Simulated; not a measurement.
## Energy of SnSe along a strain of the cell

System: SnSe (R-3m, 2 atoms in the cell).
Method: DFT, PBE, all-electron PAW with datasets made for the crystal, scalar-relativistic, no spin polarisation.

The 6 runs differ only in the geometry, by a strain of the cell at fixed fractional positions. Against run 4, the strain is εxx = −0.01 η, εxy = η, εxz = η, εyy = −0.01 η, εyz = η and εzz = −0.01 η. The structure derives from an entry of the Crystallography Open Database.

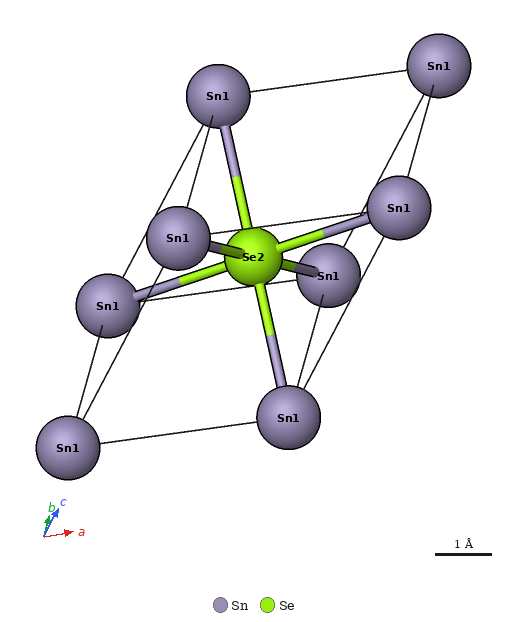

Figure 1. The structure of run 4 (ball-and-stick view of the reduced cell, seen at an oblique angle; atoms are numbered from 1 in the order of the input).

**Input of run 4**
```yaml
crystal:
  lattice:
    - [0.0301, 3.02505, 3.02505]
    - [3.02505, 0.0301, 3.02505]
    - [3.02505, 3.02505, 0.0301]
  atoms:
    - { symbol: Sn, position: [0.0, 0.0, 0.0] }
    - { symbol: Se, position: [0.5, 0.5, 0.5] }
kpoints:
  mp_grid: { grid: [9, 9, 9] }
scf:
  occupations: { method: fermi_dirac, width: 0.02 }
hamiltonian:
  xc: pbe
  pseudopotentials: { kind: all_electron, datasets: crystal }
output:
  forces: true
  stress: true
  eigenvalues: true
  efg: { contact_densities: true }
```

Command:
```bash
dft run input.yaml --threads 1 --pin off --max-ram 3072MiB --backend cpu --events-out ev --progress --plain --runs-dir out
```

Run 3 differs from it as follows:
```diff
-    - [0.0301, 3.02505, 3.02505]
-    - [3.02505, 0.0301, 3.02505]
-    - [3.02505, 3.02505, 0.0301]
+    - [-0.0301, 2.99495, 2.99495]
+    - [2.99495, -0.0301, 2.99495]
+    - [2.99495, 2.99495, -0.0301]
```

**Results, with one run withheld**

| run | strain parameter η (%) | free energy per atom, from the lowest run given (meV) | pressure (GPa) |
| --- | --- | --- | --- |
| 1 | −1.9901 | 3.76 | 1.02 |
| 2 | −1.4926 | 1.42 | 1.02 |
| 3 | −0.9951 | ? | ? |
| 4 | 0.0000 | 0.00 | 1.02 |
| 5 | 0.4975 | 1.48 | 1.02 |
| 6 | 0.9951 | 3.97 | 1.02 |

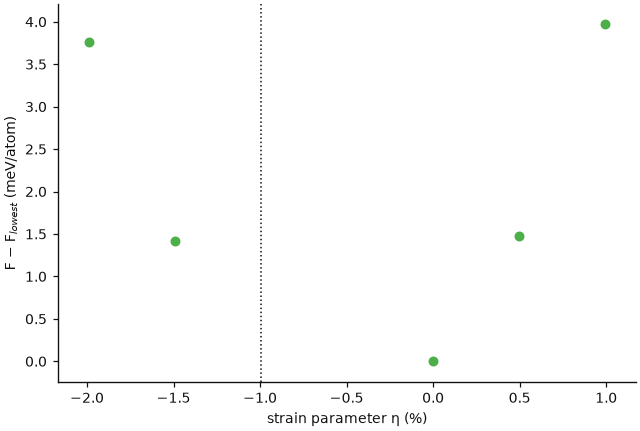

Figure 2. Free energy per atom of the runs given; the dotted line marks run 3.

Estimate the energy of run 3 from the others.

A cubic polynomial in the coordinate, fitted to the 5 runs given, misses them by under 0.01 meV per atom. With x = η + 0.3980, it reads F = −0.46531 + 0.3867 x + 1.9623 x² + 0.032888 x³ (meV per atom). At run 3 it gives 0.00 meV per atom, and the run itself gives −0.01. The fit has its minimum at η = −0.4968 %.

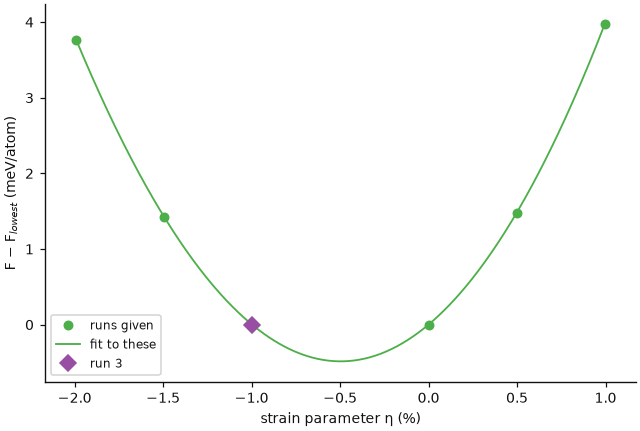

Figure 3. The fit and the withheld run.

**Output, shortened to warnings, some set-up lines, iterations and results (run 3)**
```
Basis set: ecut = 240 eV, 459 PW (Γ), exchange–correlation on 48×48×48 points (8 copies of the dense FFT grid, shifted against one another)
Symmetry: 12 space group operations
k-points: 85 of 729
Initial density: superposition of atomic densities (neutral atoms: chi_scale 0, normalization atom)
[...]
SCF iter   1: F=—  HF=-234216.161824 eV  |F-HF|=—  |Δ(HF+E_count)|=         —  Δρ=2.32e-2  dr2=6.86e-1  ethr=3.30e-3  ⟨swp⟩=3.1  Hψ=6511  notcnv=0
SCF iter   2: F=—  HF=-234215.980617 eV  |F-HF|=—  |Δ(HF+E_count)|=   1.81e-1  Δρ=9.97e-3  dr2=6.78e-2  ethr=3.30e-3  ⟨swp⟩=3.0  Hψ=3066  notcnv=0
SCF iter   3: F=—  HF=-234215.963777 eV  |F-HF|=—  |Δ(HF+E_count)|=   1.68e-2  Δρ=4.12e-3  dr2=7.92e-3  ethr=3.39e-4  ⟨swp⟩=3.0  Hψ=3492  notcnv=0
SCF iter   4: F=—  HF=-234215.965967 eV  |F-HF|=—  |Δ(HF+E_count)|=   2.19e-3  Δρ=5.44e-4  dr2=1.70e-4  ethr=8.65e-7  ⟨swp⟩=2.6  Hψ=5271  notcnv=0
SCF iter   5: F=—  HF=-234215.965993 eV  |F-HF|=—  |Δ(HF+E_count)|=   2.55e-5  Δρ=1.46e-4  dr2=1.79e-5  ethr=8.52e-7  ⟨swp⟩=2.3  Hψ=2071  notcnv=0
SCF iter   6: F=—  HF=-234215.965988 eV  |F-HF|=—  |Δ(HF+E_count)|=   4.85e-6  Δρ=2.79e-5  dr2=4.22e-7  ethr=8.96e-8  ⟨swp⟩=3.0  Hψ=2436  notcnv=0
SCF iter   7: F=—  HF=-234215.965987 eV  |F-HF|=—  |Δ(HF+E_count)|=   1.08e-6  Δρ=7.88e-6  dr2=3.77e-8  ethr=2.11e-9  ⟨swp⟩=3.0  Hψ=2916  notcnv=0
SCF iter   8: F=-234215.965987 eV  HF=-234215.965987 eV  |F-HF|=1.75e-10  |Δ(HF+E_count)|=   1.06e-7  Δρ=1.67e-6  dr2=1.17e-9  ethr=1.88e-10  ⟨swp⟩=3.0  Hψ=2890  notcnv=0
SCF 1 converged in 8 iterations: F = -234215.965988 eV  dr2 = 1.17e-9
  Residual-converged pass: ⟨swp⟩=2.0  Hψ=1615  notcnv=0  max |occ|·‖R‖ = 5.3e-6 eV (tolerance 5.3e-6 eV)  dr2=1.17e-9  dr2_onsite=4.00e-9  max |Δocc| = 6.5e-11
SCF converged after 8 iterations
Free energy (F): -234215.965988 eV
Harris-Foulkes:  -234215.965988 eV  (|F-HF|=1.75e-10)
Internal energy: -234215.965988 eV  (E = F + TS)
E sigma→0 (E₀):  -234215.965988 eV
Entropy (-TS):   -0.000000 eV (-0.000 meV/atom)
Past the cutoff: the bands carry plane waves up to 1.75 times it, of which those up to 1.5 times it add -0.000266 eV an atom, each by itself; the spheres take 0.000434 eV an atom off the energy for waves past 1.75 times it
By the cutoff:   a pressure is off by up to 0.007 GPa (1.2 times the spheres' own share and the shells' term, over an atom's volume, and 0.004 GPa: a bound that held against runs at twice the plane waves)
Past the cutoffs: a stress includes 0.0016 GPa for waves and charges beyond them, in addition to the slope of what the spheres take
In the spheres:  the bands' charges fall short by 2.3e-7 e at most (sound up to 1e-3)
Fermi energy:    11.032739 eV
--- Per-component energies (eV) ---
  E_band       = -55.940715
  E_kinetic    = 182.992237
  E_local      = -1206.259354  (includes V_loc(G=0)·N_el)
  E_nonlocal   = 196.506755
  E_hartree    = 567.869438
  E_xc         = -124.603962
  E_vxc        = -153.207827  (∫ρ·V_xc dr)
  E_paw        = -235915.994772  (= ΣΔE_a)
  E_vpaw       = -3786.390643  (= ΣTr[D̂ρ^β])
  E_ewald      = -1491.155197
  E_smearing   = -0.000000  (= −TS)
  E_closure    = 3574.678866  (closes the sum)
  Σ components = -234215.965988   (vs F -234215.965988, Δ=0.00e0)
  The terms above E_closure are by the made datasets' own strengths, without shells solved beside the bands.
--- Forces (eV/Å), atoms counted from 1 ---
  atom   1  Sn     0.00000000     0.00000000    -0.00000000
  atom   2  Se    -0.00000000     0.00000000     0.00000000
  max |Σ_I F_I| component: 5.92e-31 eV/Å
--- Stress (GPa, compression-positive) ---
        1.024486       0.181249       0.181249
        0.181249       1.024486       0.181249
        0.181249       0.181249       1.024486
  P = ⅓ Tr σ = 1.0245 GPa (10.245 kbar)
--- PAW observables at the nuclei: V_zz in 10²¹ V/m², potentials from the cell's mean, atoms counted from 1 ---
  atom   1  Sn V_zz =    +0.062718   η = 0.0000   by run symmetry: allowed
            electrostatic potential = -8171.422435 V   contact ρ = 1236398.670597 e/Å³
  atom   2  Se V_zz =    -0.698360   η = 0.0000   by run symmetry: allowed
            electrostatic potential = -4711.459735 V   contact ρ = 262960.020234 e/Å³
```

Warnings of the run: the field gradients leave out spin–orbit coupling.

Run times: 6 timed runs behind this (inputs of 2 atoms) took 8.8 to 9.4 s of wall time each (median 9 s), on one thread of Arm Neoverse V1. The hosts were shared with other jobs. The program was a development build.
